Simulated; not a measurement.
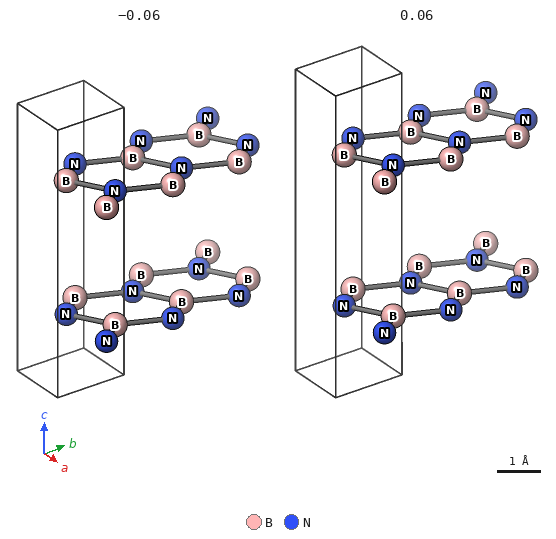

A crystal of BN (set up in P6_3/mmc), under strain along c alone (the other axes held, atoms fixed by symmetry), with energies (extrapolated to zero smearing) counted from the relaxed crystal, which is the row at zero. The picture shows the first and the last member. The picture is a ball-and-stick view of the cell of the calculation, repeated 2 × 3 × 1 with one cell outlined, seen slightly off an axis.

Computed with an electronic-structure code: DFT r2SCAN, scalar-relativistic, plane waves, PAW. Set-up: plane-wave cutoff 500 eV; k-point mesh 12 × 12 × 4; occupations gaussian; smearing width 0.02 eV; no spin polarisation.

```
strain  energy (meV/atom)  a (Å)  c (Å)  band gap (eV)
 −0.06               3.06  2.501  6.462           4.75
 −0.04               1.26  2.501  6.599           4.78
 −0.02               0.31  2.501  6.737           4.82
   0.0               0.00  2.501  6.874           4.89
  0.02                  ?      ?      ?              ?
  0.04               0.72  2.501  7.149           4.95
  0.06               1.51  2.501  7.287           4.98
```

Question: One row is withheld. What does the calculation give there?

Answer: A parabola through three neighbouring rows (0.0, 0.04, 0.06) gives, with Lagrange weights, (0.3333)(0.00) + (1.0000)(0.72) + (−0.3333)(1.51) = 0.22 meV/atom. The calculation gives 0.18 meV/atom (a = 2.501 Å, c = 7.012 Å). The estimate is 0.04 meV/atom too high. For the gap a parabola through the rows 0.0, 0.04, 0.06 gives 4.92 eV, and the calculation 4.92 eV (semilocal gaps, lower than measured ones as a rule).

The whole series:

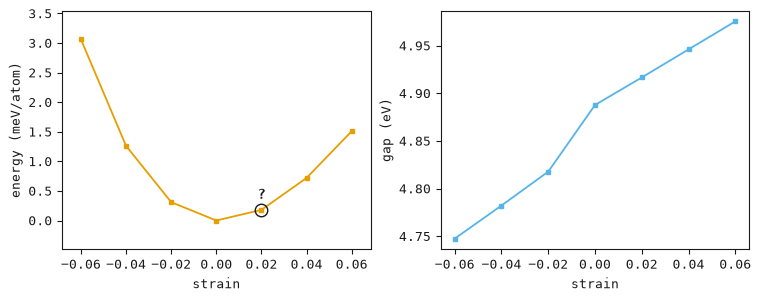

Cost: 7 of the runs behind this (r2SCAN single point; inputs of 4 atoms) took 3.7 to 4.3 s of wall time each (median 4.1 s), on one thread of Arm Neoverse V1. Launch command: `dft run input.yaml --threads 1 --pin off --max-ram 2560MiB --backend cpu --events-out ev --progress --plain --runs-dir out`. The hosts were shared with other jobs. The program was a development build.
